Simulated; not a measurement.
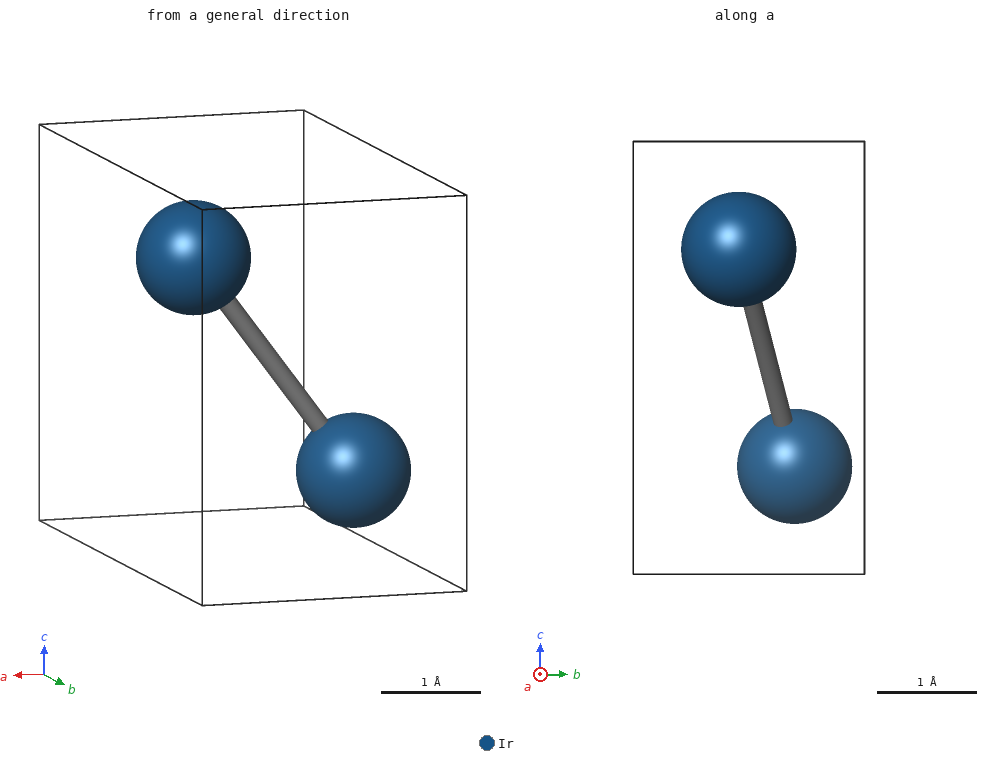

A ball-and-stick picture of a crystal structure, seen from a general direction and along the a axis. The lines enclose the unit cell; boundary atoms appear with their images.

Bond cut-offs: Ir–Ir up to 2.85 Å (cut-off distances).

> Determine the atoms per cell.

2 (iridium), counting shared atoms by their share.

> What structure would it have without the distortion?

Strictly the space group is P-1 (No. 2, within 0.01 Å). It is a distorted form of a primitive hexagonal structure, space group P6_3/mmc (No. 194) within 0.60 Å: hexagonal close-packed (Mg type).

The model was built from a structure listed in the Materials Project. The cell was then strained or its atoms displaced on purpose. A calculation with the program used it as input.

At this level of theory the cell isn't at rest (compressed, at 4 GPa and force components up to 1.2 eV/Å), so its distances can differ from those at equilibrium, the more so the softer the solid.

Time and hardware: the PBEsol single point behind this (2 atoms in its input) took 14 s of wall time on one thread of Arm Neoverse V2, with a peak memory of 0.51 GiB. The host was shared, so the time is rough. The program was a development build.
